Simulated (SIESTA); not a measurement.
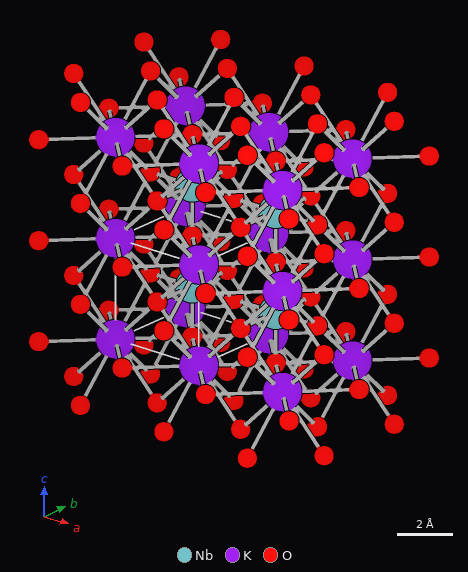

Starting structure of crystalline KNbO3 (set up in Pm-3m). A ball-and-stick model of the cell of the calculation, repeated 2 × 1 × 2 with one cell outlined, seen from a free direction.

The run lets cell and atoms move.

Theory: Kohn-Sham DFT of a periodic cell, RGE2, spin-orbit coupling, PseudoDojo 0.4 standard, converted to PSML (SIESTA).

Input
```
SystemName                      KNbO3
SystemLabel                     KNbO3
NumberOfSpecies                 3
NumberOfAtoms                   5
%block ChemicalSpeciesLabel
  1  41 Nb
  2  19 K
  3   8 O
%endblock ChemicalSpeciesLabel

LatticeConstant                 1.0 Ang
%block LatticeVectors
     4.0291827800     0.0000000000     0.0000000000
     0.0000000000     4.0291827800     0.0000000000
     0.0000000000     0.0000000000     4.0291827800
%endblock LatticeVectors
AtomicCoordinatesFormat         Ang
%block AtomicCoordinatesAndAtomicSpecies
     2.0145913900     2.0145913900     2.0145913900  1
     0.0000000000     0.0000000000     0.0000000000  2
     2.0145913900     2.0145913900     0.0000000000  3
     2.0145913900     0.0000000000     2.0145913900  3
     0.0000000000     2.0145913900     2.0145913900  3
%endblock AtomicCoordinatesAndAtomicSpecies

%block kgrid.MonkhorstPack
    5   0   0  0.0
    0   5   0  0.0
    0   0   5  0.0
%endblock kgrid.MonkhorstPack
%block XC.Mix
  2
  GGA LIBXC-00-GGA_X_RGE2 1.0 0.0
  GGA LIBXC-00-GGA_C_RGE2 0.0 1.0
%endblock XC.Mix
PAO.BasisSize                   DZP
PAO.EnergyShift                 0.02 Ry
Mesh.Cutoff                     800 Ry
Spin                            spin-orbit
%block DM.InitSpin
    1   0.501    90.00    45.00
    2   0.000     0.00     0.00
    3   0.000     0.00     0.00
    4   0.000     0.00     0.00
    5   0.000     0.00     0.00
%endblock DM.InitSpin
WriteOrbMom                     true
OccupationFunction              FD
ElectronicTemperature           0.05 eV
MaxSCFIterations                200
SCF.MustConverge                false
SCF.Mixer.Method                Pulay
SCF.Mixer.Weight                0.1
SCF.Mixer.History               10
SCF.DM.Tolerance                5.0e-05
SCF.H.Tolerance                 1.0e-03 eV
WriteForces                     true
Charge.Mulliken                 end
MD.TypeOfRun                    Broyden
MD.Steps                        40
MD.MaxForceTol                  0.04 eV/Ang
MD.MaxDispl                     0.1 Ang
WriteCoorStep                   true
AtomCoorFormatOut               Fractional
MD.VariableCell                 true
MD.MaxStressTol                 0.1 GPa
%block PAO.Basis
  K 5
  n=3 0 1
    3.241
  n=4 0 2
    9.168 0.000
  n=3 1 1
    3.729
  n=4 1 1
    9.168
  n=3 2 1
    7.000
%endblock PAO.Basis
```

Command:
```bash
siesta KNbO3.fdf > KNbO3.out 2>&1
```

The structure:
```xyz
5
Lattice="4.0292 0.0000 0.0000 0.0000 4.0292 0.0000 0.0000 0.0000 4.0292" Properties=species:S:1:pos:R:3 pbc="T T T"
Nb    2.0146    2.0146    2.0146
K     0.0000    0.0000    0.0000
O     2.0146    2.0146    0.0000
O     2.0146    0.0000    2.0146
O     0.0000    2.0146    2.0146
```

### What does the optimiser find from here?

The energy falls by 6.8 meV per atom in 3 geometry steps. All forces vanish by symmetry, so only the cell relaxes. Pressure: −5.65 GPa at the start and −0.09 GPa at the end. The atoms keep their places relative to the cell (all moves are under 0.005 Å). The volume changes by −2.8 %, with a = b = c 4.029 → 3.991 Å (−0.9 %). Among the contacts that change: K–Nb 3.489 → 3.456 Å, K–O 2.849 → 2.822 Å, Nb–O 2.015 → 1.996 Å. The space group stays Pm-3m (No. 221).

Step by step:

| step | E − E(0), meV/atom | pressure, GPa | volume, Å³/atom |
| --- | --- | --- | --- |
| 0 | 0.00 | -5.65 | 13.082 |
| 1 | -2.38 | -4.61 | 13.008 |
| 2 | -6.76 | 0.31 | 12.691 |
| 3 | -6.78 | -0.09 | 12.715 |

The end point in the same view:

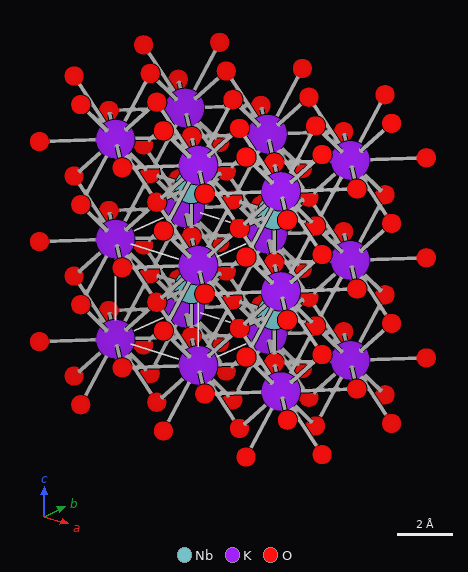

Cost: the RGE2 cell relaxation with spin-orbit coupling behind this (5 atoms in its input) took 8.8 min (wall time) on one thread of Arm Neoverse V2. The host was shared with other jobs.
